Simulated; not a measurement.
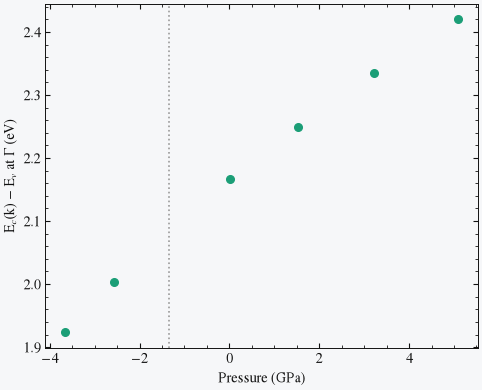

Lowest conduction level at Γ, counted from the valence-band top at Γ. One run is left out (dotted line).

System: Zn₂SeS, space group P-4m2 (No. 115), 4 atoms in the cell. The cell is scaled at fixed shape and fractional positions. At 21.10 Å³/atom, a = 3.909 Å, c = 5.522 Å (tetragonal axes). Level of theory: r2SCAN, built-in PAW, no spin polarisation, no spin-orbit coupling, 7×7×5 k mesh, 500 eV cutoff.

```csv
pressure,Γ (eV),volume (Å³/atom)
−3.7 GPa,1.92,22.36
−2.6 GPa,2.00,21.94
0.0 GPa,2.17,21.10
1.5 GPa,2.25,20.68
3.2 GPa,2.33,20.25
5.1 GPa,2.42,19.83
```

Q: What does the missing run, at −1.3 GPa, give?

A: A fit through the other points gives 2.08 eV at Γ (a parabola). The run itself gives 2.08 eV, within 0.01 eV of the estimate.

Q: What is the pressure coefficient?

A: A straight line through the points has a slope of +57 at Γ (meV per GPa).

Spin-orbit coupling is left out, which matters for Se. The PAW data sets were made with another functional. LDA, GGA and most meta-GGA functionals understate gaps. The cell comes from a database of computed structures, and whether it is the stable form of this composition wasn't checked. A mesh with an odd division misses points of the zone boundary, where a smaller gap can lie.

Time and hardware: 7 timed runs behind this (r2SCAN single point; inputs of 4 atoms) took 9.1 to 14 s of wall time each (median 11 s), on 2 threads of Arm Neoverse V1. Launch command: `dft run input.yaml --threads 2 --pin off --max-ram 5632MiB --backend cpu --events-out ev --progress --plain --runs-dir out`. The hosts were shared, so the times are rough. The program was a development build.
